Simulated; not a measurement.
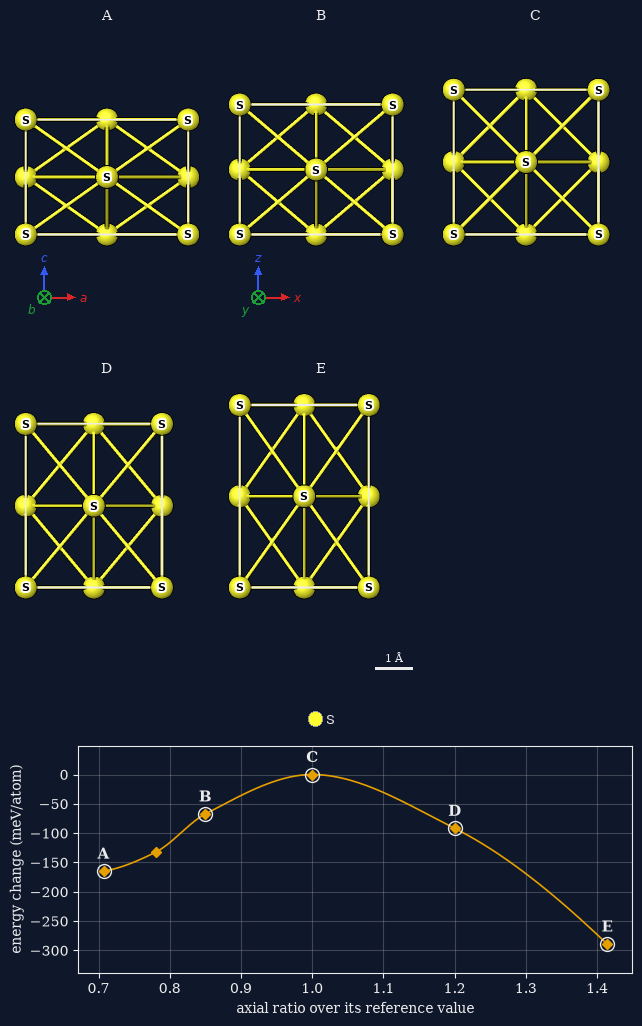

A scan of crystalline S (Fm-3m): the ratio of the cell's length along z to its lengths across, counted as 1 for the reference, is changed at fixed volume (a tetragonal or Bain path), with the atoms kept at their fractional coordinates. x, y and z are the Cartesian axes of the input. The lettered frames are marked on the plot. Style: ball-and-stick. Shown: the conventional cell (4 times the calculation's cell), repeated 1 × 2 × 1 with one cell outlined, along the b axis. Lengths and directions refer to the drawn axes.

Method: DFT LDA, scalar-relativistic, plane waves, PAW. Settings: plane-wave cutoff 420 eV; k-point mesh 22 × 22 × 22; occupations gaussian; smearing width 0.15 eV; no spin polarisation. Energies (free energies at the smearing named) are counted from the cell as listed in its source, which wasn't relaxed.

Read off the main features of the energy profile.

The lowest computed point lies at the relative ratio 1.414 (−288.9 meV/atom). A local maximum lies at 1.00 (0.0 meV/atom). The energy is still falling at the end of the range, so the minimum along this coordinate lies there or beyond. The end points stand at −164.7 meV/atom (0.707) and −288.9 meV/atom (1.414). The unrelaxed reference is under a pressure of −6.5 GPa. The distortion takes the space group from Fm-3m to I4/mmm, except for Im-3m at 0.707. At the relative ratio 1.414 the cell of the drawing goes a 3.989 → 3.554 Å, b 3.989 → 3.554 Å, c 3.989 → 5.025 Å.

The computed points:

| axial ratio over its reference value | energy change (meV/atom) |
| --- | --- |
| 0.707 | −164.7 |
| 0.780 | −132.6 |
| 0.850 | −67.2 |
| 1.000 | 0.0 |
| 1.200 | −91.7 |
| 1.414 | −288.9 |

Run times: 6 of the runs behind this (LDA single point) took 2.4 to 9.1 s of wall time each (median 8.5 s), on one thread (processor not recorded). Launch command: `dft run input.yaml --threads 1 --pin off --max-ram 1228MiB --backend cpu --events-out ev --progress --plain --runs-dir out`. The program was a development build.
